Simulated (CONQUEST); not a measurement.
# A series of single points on NaF

System: NaF (Fm-3m, 4 atoms in the cell).
Method: Kohn-Sham DFT of a periodic cell, PBEsol, PseudoDojo NC PBEsol, no spin polarisation (CONQUEST 1.3).

The 7 runs differ only in the geometry, by an even scaling of the cell at fixed fractional positions. The structure derives from an entry of the Crystallography Open Database.

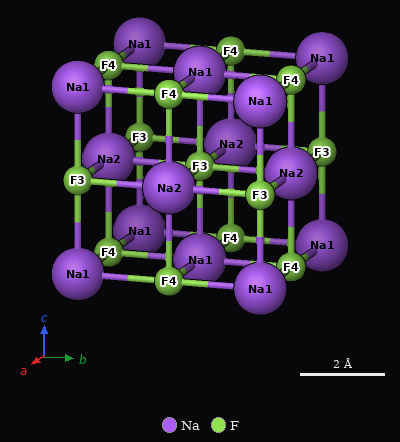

Figure 1. The structure of run 4 (ball-and-stick view of the cell 2 times as large as that of the calculation, set on its symmetry axes, seen slightly off an axis; atoms are numbered from 1 in the order of the input). An atom can appear more than once, as a periodic image.

## Input of run 4
```
IO.Title NaF
IO.Coordinates coords.dat
IO.FractionalAtomicCoords T
IO.Iprint 2
IO.Iprint_init 1
General.NumberOfSpecies 2
General.PseudopotentialType hamann
AtomMove.TypeOfRun static
AtomMove.FullStress T
Grid.PointsAlongX 36
Grid.PointsAlongY 36
Grid.PointsAlongZ 60
DM.SolutionMethod diagon
Diag.MPMesh T
Diag.GammaCentred T
Diag.MPMeshX 8
Diag.MPMeshY 8
Diag.MPMeshZ 6
Diag.kT 0.00183747
minE.SCTolerance 1e-6
SC.MaxIters 100
IO.AtomChargeOutput T
%block ChemicalSpeciesLabel
1 22.990 Na
2 19.000 F
%endblock
```

Command:
```bash
OMP_NUM_THREADS=1 Conquest
```

Lattice vectors (Å) and fractional positions of run 4:
```
   3.280975    0.000000    0.000000
   0.000000    3.280975    0.000000
   0.000000    0.000000    4.640000
Na  0.000000  0.000000  0.000000
Na  0.500000  0.500000  0.500000
F   0.000000  0.000000  0.500000
F   0.500000  0.500000  0.000000
```

Run 5 has the same physical settings and fractional positions; its lattice vectors (Å) are:
```
   3.302704    0.000000    0.000000
   0.000000    3.302704    0.000000
   0.000000    0.000000    4.670729
```

## Results, with one run withheld

| run | volume per atom (Å³) | free energy per atom, from the lowest run given (meV) | pressure (GPa) | gap on the mesh (eV) |
| --- | --- | --- | --- | --- |
| 1 | 11.738 | 4.67 | 2.68 | 6.41 |
| 2 | 11.988 | 1.44 | 1.48 | 6.29 |
| 3 | 12.237 | 0.00 | 0.45 | 6.18 |
| 4 | 12.487 | 0.21 | −0.71 | 6.07 |
| 5 | 12.737 | ? | ? | ? |
| 6 | 12.987 | 5.70 | −2.59 | 5.87 |
| 7 | 13.236 | 10.25 | −3.20 | 5.78 |

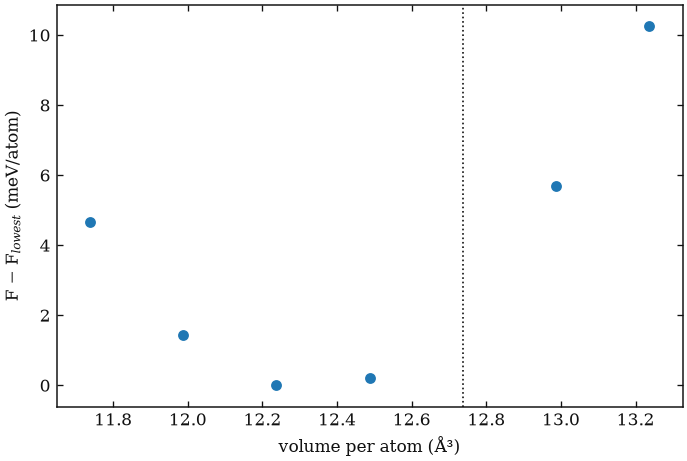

Figure 2. Free energy per atom of the runs given; the dotted line marks run 5.

Fit the runs given and predict run 5.

A cubic polynomial in V^(−2/3) (the Birch–Murnaghan form), fitted to the 6 runs given, misses them by at most 0.10 meV per atom. With x = V^(−2/3) − 0.18639 Å⁻², it reads F = 0.080386 − 306.18 x + 1.3212e+05 x² − 1.7684e+05 x³ (meV per atom). At run 5 it gives 2.23 meV per atom, and the run itself gives 2.15. The slope of the fit gives a pressure −dF/dV of −1.71 GPa there, and the run prints −1.78 GPa. The two needn't agree exactly: the fit is approximate, and the printed stress is taken on a finite basis. The fit has its minimum at 12.312 Å³ per atom, where V d²F/dV² gives 53.5 GPa: the bulk modulus at this level, since symmetry fixes the shape and the positions. The gap on the mesh goes, without turning, from 6.41 eV in run 1 to 5.78 eV in run 7; run 5 has 5.97 eV. These are gaps of this functional on this mesh, which can miss the band edges; they aren't the measured gap.

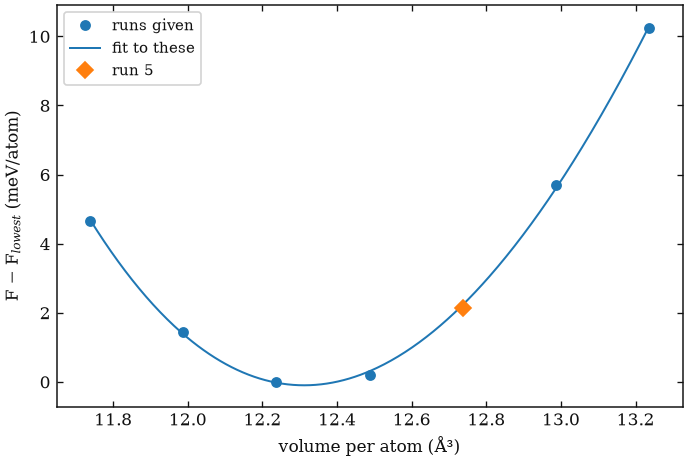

Figure 3. The fit and the withheld run.

## Some lines of the output (run 5)
```
[...]
      Using Fermi-Dirac smearing
          DFT Total Energy                 :      -140.521007947093580 Ha
          DFT Total Energy                 :      -140.575475746670236 Ha
          DFT Total Energy                 :      -140.582521359994956 Ha
          DFT Total Energy                 :      -140.582670810649887 Ha
          DFT Total Energy                 :      -140.582683820249144 Ha
          DFT Total Energy                 :      -140.582685517365746 Ha
      |* DFT total energy        =      -140.582685517365746 Ha
    force: Average pressure:     -1.78006411 GPa
```

Notes: With a small basis of atomic orbitals these values can differ much from converged plane-wave results.

Time and hardware: 7 timed runs behind this (PBEsol equation of state) needed 3.9 to 4.5 min of wall time each (median 3.9 min), on one thread of AMD EPYC 7R43 (Zen 3). The hosts were shared, so the times are rough.
